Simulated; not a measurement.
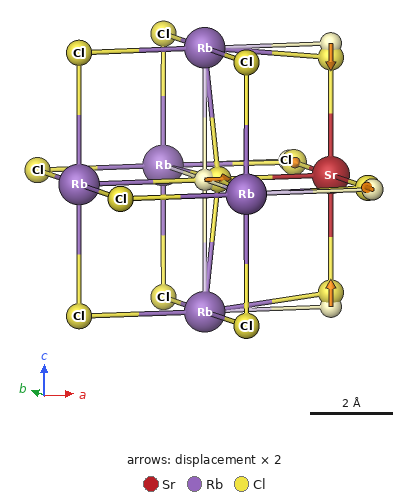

A relaxation of a defect cell of composition Rb15SrCl16. The starting structure is drawn faded, the final one solid; orange arrows show the displacements, 2 times their true length.

Style: ball-and-stick. Shown: the atoms within 5.0 Å of the atom that moves most (axes of the conventional cell (2 times the calculation's cell) (origin shifted)), slightly off an axis. Lengths and directions refer to the drawn axes.

Case: Sr on a Rb site (a), charge +0, atoms relaxed at the host's cell.

Computed with an electronic-structure code, DFT PBEsol, scalar-relativistic, plane waves, PAW. Settings: plane-wave cutoff 420 eV; k-point mesh 2 × 2 × 2; occupations gaussian; smearing width 0.01 eV; mesh shifted by (0.5, 0.5, 0.5); collinear spin; atoms relaxed in a fixed cell; force threshold 0.025 eV/Å; at most 45 steps.

What happened in the run?

The largest moves, 0.35 Å, are those of Cl atoms. By element the largest moves are Cl 0.35 Å, Rb 0.01 Å. Sr stays in place. The lattice vectors keep their values. Near-neighbour distances that change, for instance: Cl–Rb 3.270 → 3.622 Å, Cl–Sr 3.270 → 2.919 Å, Cl–Rb 3.270 → 3.298 Å, Cl–Rb 3.270 → 3.262 Å. Bond angles that change, for instance: Rb–Cl–Rb 180.0° → 167.5°, Rb–Cl–Rb 90.0° → 83.7°, Sr–Cl–Rb 90.0° → 96.3°. Over 3 geometry steps the energy falls by 0.695 eV per cell of the calculation. The largest force component goes from 0.47 to 0.0012 eV/Å. The run took 76 s on 4 threads of Arm Neoverse V1 (shared host), peak memory 3.1 GiB.
